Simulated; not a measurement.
System: BAs (space group F-43m).

How it was computed, with an electronic-structure code: plane-wave DFT, no spin polarisation; energies at scaled volumes of the given cell, shape and fractions fixed, counted from the fit's minimum, third-order Birch-Murnaghan fit. All runs: no spin polarisation.

- occupations: Fermi–Dirac
- smearing width: 0.05 eV
- potentials: built-in PAW

Settings that differ: r2SCAN: density cutoff 2000 eV, wave cutoff 500 eV, k mesh 10×10×10; HSE03: density cutoff 1680 eV, wave cutoff 420 eV, k mesh 5×5×5.

Predict the pressure against volume, with one curve for each functional. The cases: r2SCAN; HSE03.

The fitted equilibrium volumes, smallest first, are HSE03 13.628, r2SCAN 13.685 Å³/atom. The fitted bulk moduli, smallest first, are r2SCAN 140.8, HSE03 144.3 GPa. For r2SCAN, the pressure falls from 10.66 GPa at volume 12.81 Å³/atom to −6.81 GPa at 14.44 Å³/atom, and changes sign near 13.69 Å³/atom. For HSE03, the pressure falls from 10.13 GPa at volume 12.81 Å³/atom to −7.47 GPa at 14.44 Å³/atom, and changes sign near 13.63 Å³/atom.

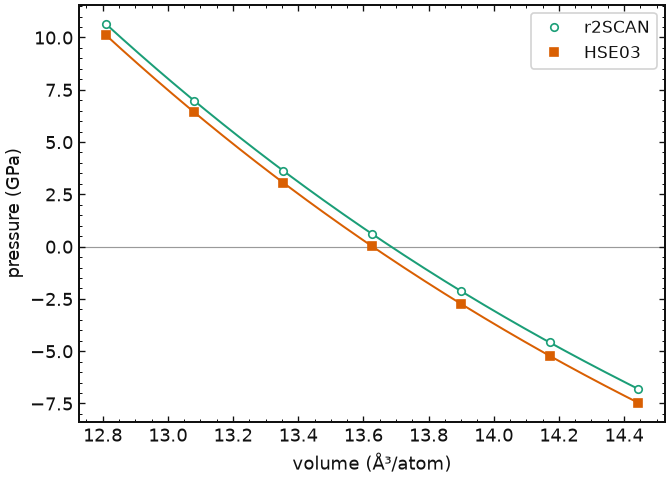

Caveats: coarse k mesh (HSE03).

Timing: 16 timed runs behind this (inputs of 2 atoms) took 3.3 to 36 s of wall time each (median 4.8 s), on 1 to 2 threads of Intel Xeon 6975P-C (Granite Rapids) or Intel Xeon at 2.3 GHz. The hosts were shared, so the times are rough. The program was a development build.
